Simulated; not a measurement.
Structure data:

```yaml
crystal:
  lattice:
    - [3.95887, 0.00000, 0.00000]
    - [-1.97944, 3.42848, 0.00000]
    - [0.00000, 0.00000, 22.14109]
  atoms:
    - { symbol: Y, position: [0.00000, 0.00000, 0.00000] }
    - { symbol: Tl, position: [0.66667, 0.33333, 0.83333] }
    - { symbol: S, position: [0.00000, 0.00000, 0.73408] }
    - { symbol: S, position: [0.33333, 0.66667, 0.93258] }
    - { symbol: Y, position: [0.66667, 0.33333, 0.33333] }
    - { symbol: Tl, position: [0.33333, 0.66667, 0.16667] }
    - { symbol: S, position: [0.66667, 0.33333, 0.06742] }
    - { symbol: S, position: [0.00000, 0.00000, 0.26592] }
    - { symbol: Y, position: [0.33333, 0.66667, 0.66667] }
    - { symbol: Tl, position: [0.00000, 0.00000, 0.50000] }
    - { symbol: S, position: [0.33333, 0.66667, 0.40075] }
    - { symbol: S, position: [0.66667, 0.33333, 0.59925] }
```

Q: Describe what this structure looks like.

A: Chemical formula YTlS$_{2}$. The lattice is rhombohedral (trigonal R) and the space group R-3m (No. 166). Among the common structure types it is α-NaFeO₂ type. The cell holds 12 atoms (3 Y, 3 Tl, 6 S), Z = 3. Y is coordinated by six S in an octahedral arrangement at 2.73 Å. Tl is coordinated by six S in a distorted octahedral arrangement at 3.17 Å. Each S atom is coordinated by three Tl and three Y in a distorted octahedral arrangement (3.17 Å to Tl, 2.73 Å to Y). The bonds build a three-dimensional framework.

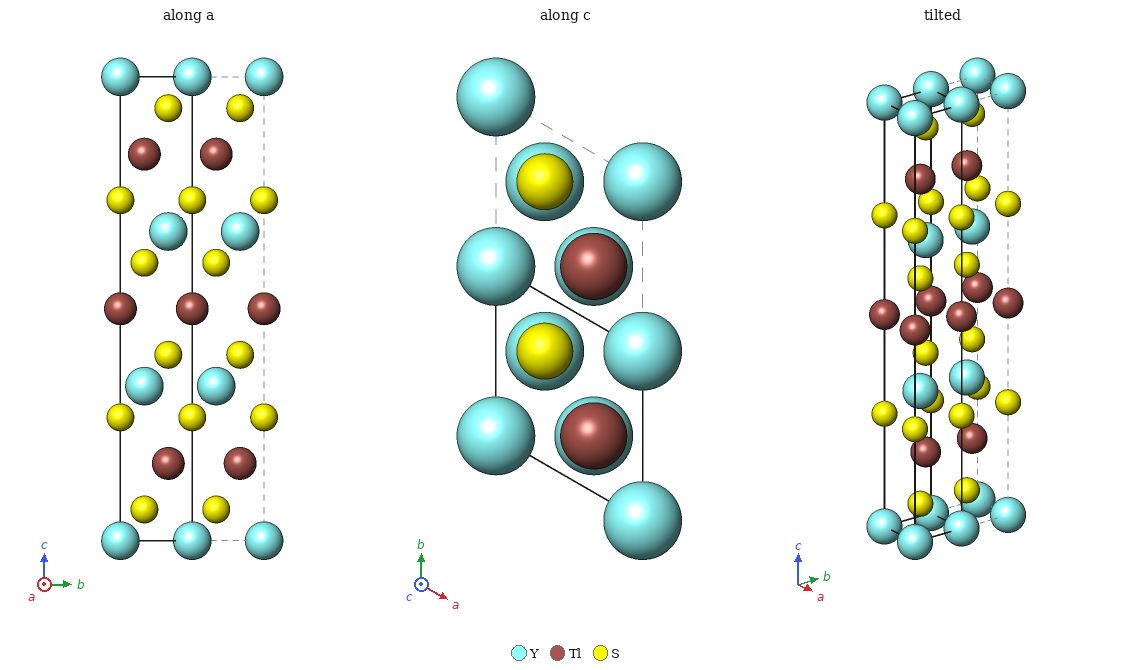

Structure drawing (spheres-only), viewed along the a axis, along the c axis and slightly off an axis. The conventional unit cell (solid box) is repeated to 1×2×1 cells.

Starting structure: a structure listed in the Materials Project. It was relaxed with DFT PBE, scalar-relativistic, plane waves, PAW under a constraint or pressure on the cell, so some stress remains.

The run behind this (4 atoms in its input) needed 24 s of wall time on one thread (processor not recorded). The program was a development build.
